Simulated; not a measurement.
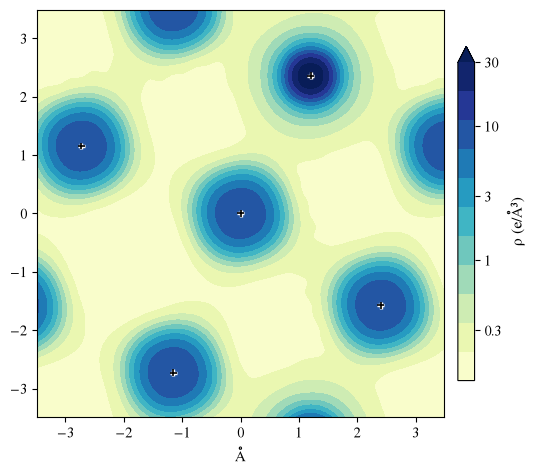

The valence pseudo-density on a plane through atoms (crosses mark nuclei in the plane).

Computed with an electronic-structure code, DFT PBE, scalar-relativistic, plane waves, PAW.

Candidates:
A. NaF, a = 4.70 Å, b = 4.70 Å, c = 4.70 Å, α = 90.00°, β = 90.00°, γ = 90.00°. Space group Fm-3m; a cell that goes back to a database of computed crystals (as listed there, or changed since), not necessarily the ambient phase.
B. BaO, a = 5.57 Å, b = 5.57 Å, c = 5.57 Å, α = 90.00°, β = 90.00°, γ = 90.00°. Space group Fm-3m; a cell that goes back to a database of computed crystals (as listed there, or changed since), not necessarily the ambient phase.
C. Ti₂Ga₃, a = 6.28 Å, b = 6.28 Å, c = 4.01 Å, α = 90.00°, β = 90.00°, γ = 90.00°. Space group P4/m; computed without spin polarisation.

### Which candidate gave the map?

Candidate C: Ti₂Ga₃ on the (001) plane of the conventional cell, which holds Ti and Ga. Ti–Ga (2.64 Å): ρ at the midpoint is about 0.27 e/Å³. Ti–Ti (2.87 Å): ρ at the midpoint is about 0.22 e/Å³.

Wall time of the runs: PBE cell relaxation (2 runs, 2 atoms), 1.9 to 13 s each on 1 to 4 threads; PBE single point (10 atoms), 51 s on 2 threads. They ran on various Arm Neoverse and Intel Xeon processors. This isn't a like-for-like benchmark. The hosts were shared, so the times are rough. The program was a development build.
